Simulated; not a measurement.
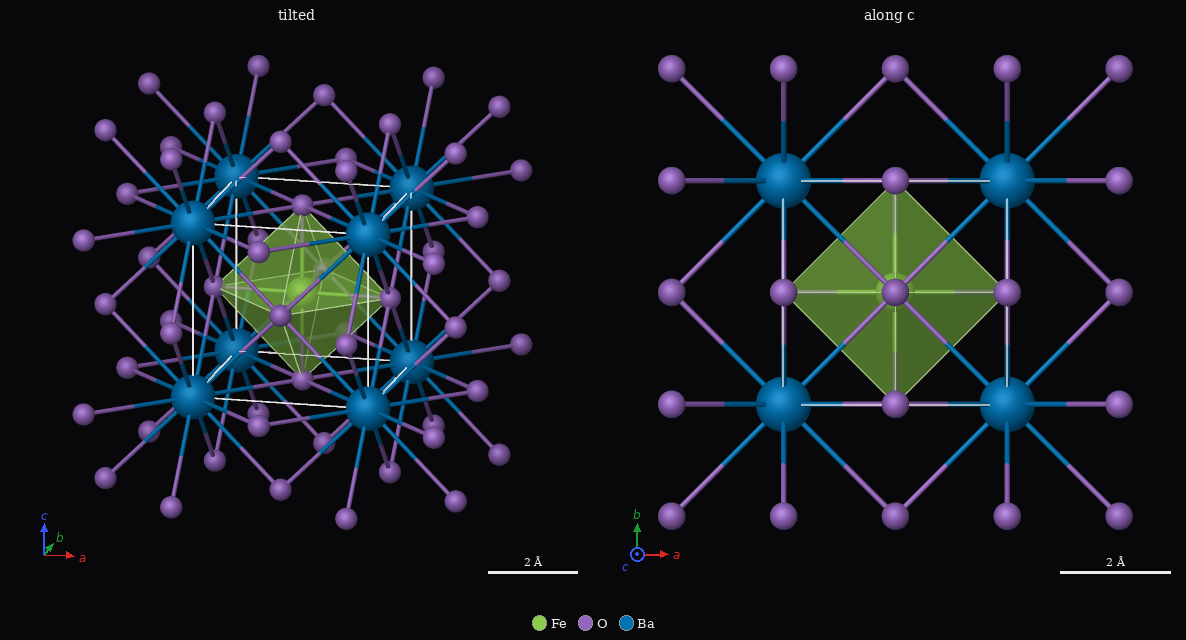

The structure above is drawn in polyhedral style and viewed slightly off an axis and along the c axis. Thin lines show the conventional unit cell, with boundary atoms drawn in all their periodic places. Some atoms of the next cells are drawn as well. Cell: a = 4.08 Å, b = 4.08 Å, c = 4.08 Å, α = 90.00°, β = 90.00°, γ = 90.00°.

About the cell: it is a structure as deposited in the Crystallography Open Database, scaled to 104.8 % of the listed volume, and it is unrelaxed. It was the input of a calculation with the program.

Describe the arrangement of the atoms.

The material is BaFeO3. It belongs to space group Pm-3m (No. 221) and has a primitive cubic lattice. Type of structure: cubic perovskite. The cell comprises 1 formula unit: 1 Ba, 1 Fe, 3 O. The polyhedra are FeO6 octahedra; they share corners. Each Fe has six O in an octahedral arrangement at about 2.0 Å. Around each O lie four Ba and two Fe in a distorted octahedral arrangement (about 2.9 Å to Ba, 2.0 Å to Fe). Each Ba has twelve O in a cuboctahedral arrangement at about 2.9 Å.

Setup: DFT, PAW plane waves, PBE; a basis cut at 420 eV, k-points about 0.26 Å⁻¹ apart, Fermi-Dirac smearing of 0.1 eV, collinear spins.

Which atoms carry magnetic moments in this run, and how do they order?

The state reached is ferromagnetic. Sizes: Fe 3.1 μB; net moment 7.9 μB in the run's cell of 10 atoms.

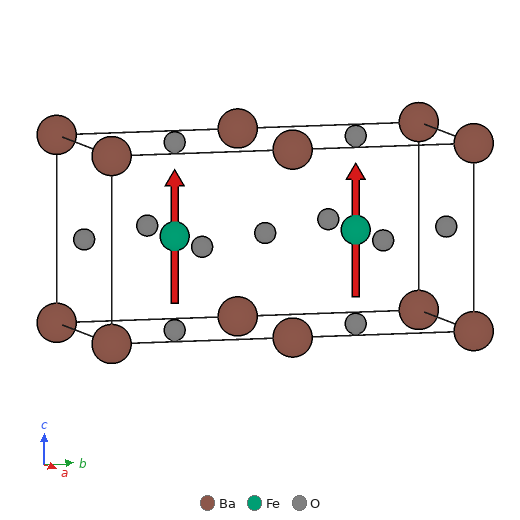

Site moments above 0.25 μB as arrows, small induced ones on non-metal atoms left out (red along the largest or up, blue against, purple across). The run's cell of 10 atoms is drawn, so axes and origin can differ from the first picture.

Does it come out as a metal, or with a gap?

A metal: bands cross the Fermi level.

Predict the Bader charges.

Ba +1.57 e; Fe +1.69 e; O -1.09 e.

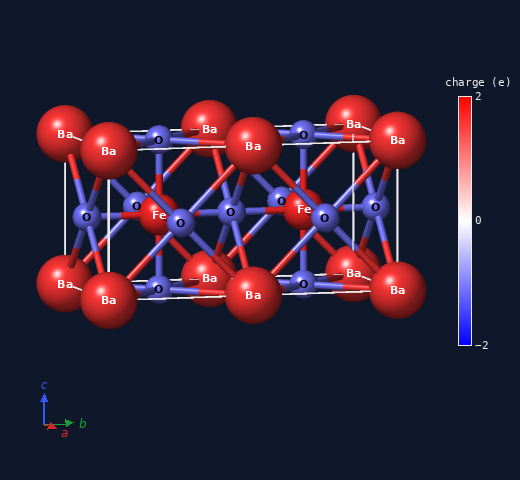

The atoms coloured by those charges. The run's cell of 10 atoms is drawn, so axes and origin can differ from the first picture.

Are forces and stress small enough to call this relaxed?

No. All forces vanish to within 0.01 eV/Å. The pressure is -10.4 GPa, so the cell would contract.

Time and hardware: the run behind this (10 atoms in its input) took 70 s of wall time on 2 threads (processor not recorded). The program was a development build.
